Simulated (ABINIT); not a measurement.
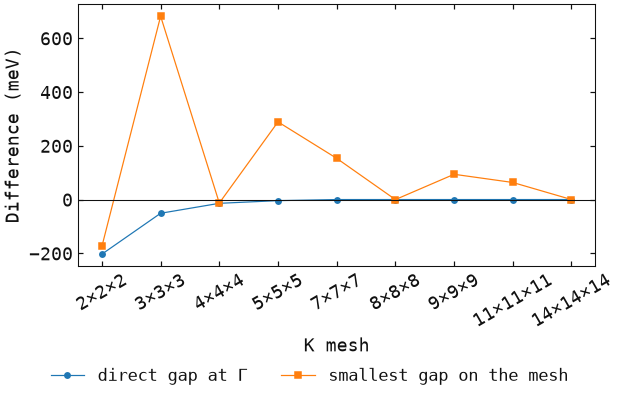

Gaps of zincblende BeS, space group F-43m, 2 atoms in the primitive cell (cubic a = 4.850 Å) as the k mesh is raised, all else fixed. The plot shows differences from the last run, and for the smallest gap from the finest mesh that holds both band edges. Method: PBE, JTH PAW PBE v2.0, no spin polarisation, no spin-orbit coupling, 544 eV cutoff, Methfessel-Paxton smearing of 0.05 eV (ABINIT 10.8.3 (patched build)).

### Which k mesh is enough for 10 meV?

The direct gap at Γ starts −203 meV from the last run and stays within 10 meV of it from 5×5×5 on. The smallest gap needs the band edges (Γ and X) on the mesh. The meshes that have them give 2.936 eV (2×2×2), 3.097 eV (4×4×4), 3.110 eV (8×8×8) and 3.110 eV (14×14×14), the last being the best value; the others give 3.792 eV (3×3×3), 3.399 eV (5×5×5), 3.263 eV (7×7×7), 3.204 eV (9×9×9) and 3.173 eV (11×11×11).

```csv
k mesh,direct gap at Γ (eV),smallest gap on the mesh (eV)
2×2×2,5.450,2.936
3×3×3,5.602,3.792
4×4×4,5.639,3.097
5×5×5,5.649,3.399
7×7×7,5.653,3.263
8×8×8,5.653,3.110
9×9×9,5.653,3.204
11×11×11,5.653,3.173
14×14×14,5.653,3.110
```

LDA, GGA and most meta-GGA functionals understate gaps.

Cost: 9 timed runs behind this (PBE single point; inputs of 2 atoms) took 2.9 to 24 s of wall time each (median 6.8 s), on one thread of Arm Neoverse V2. Launch command: `abinit run.abi > log 2>&1`. The hosts were shared with other jobs.
